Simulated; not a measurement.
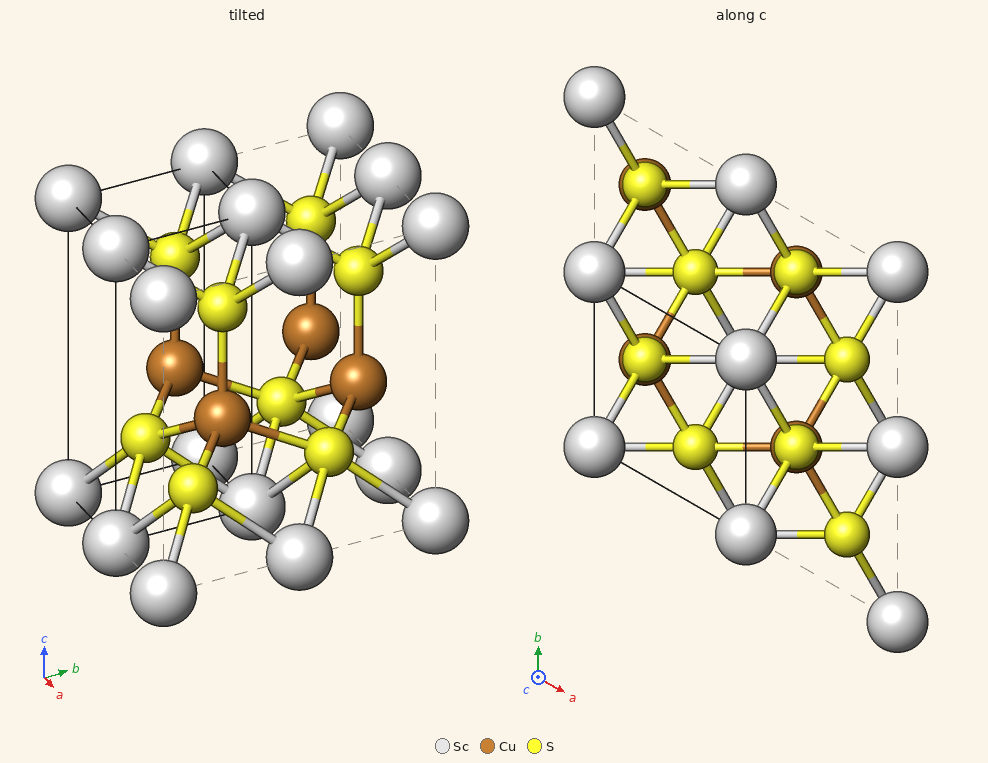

The crystal in a ball-and-stick representation, seen slightly off an axis and along the c axis. The drawing covers 2×2×1 cells, and the solid lines enclose one conventional unit cell.

ScCuS2, space group P3m1 (No. 156), a = 3.73 Å, b = 3.73 Å, c = 6.00 Å, α = 90.00°, β = 90.00°, γ = 120.00°.

Results below were computed with DFT, r2SCAN, plane waves, PAW; the settings were plane waves up to 500 eV, a 6×6×4 sampling of the Brillouin zone, no spin polarisation.

Is the electronic structure metallic or gapped?

Answer. A semiconductor at this level, with a gap of 1.08 eV, indirect; the smallest direct gap is 1.74 eV.

How large is ε∞?

Answer. ε∞ averages 9.3.

It goes back to a structure as deposited in the Crystallography Open Database. Earlier steps of the study may have refined or changed the cell and positions. It went into a calculation with the program.

The run behind this (4 atoms in its input) needed 2.5 min (wall time) on 2 threads (processor not recorded). Launch command: `dft run input.yaml --threads 2 --pin off --max-ram 2211MiB --backend cpu --events-out ev --progress --plain --runs-dir out`. The program was a development build.
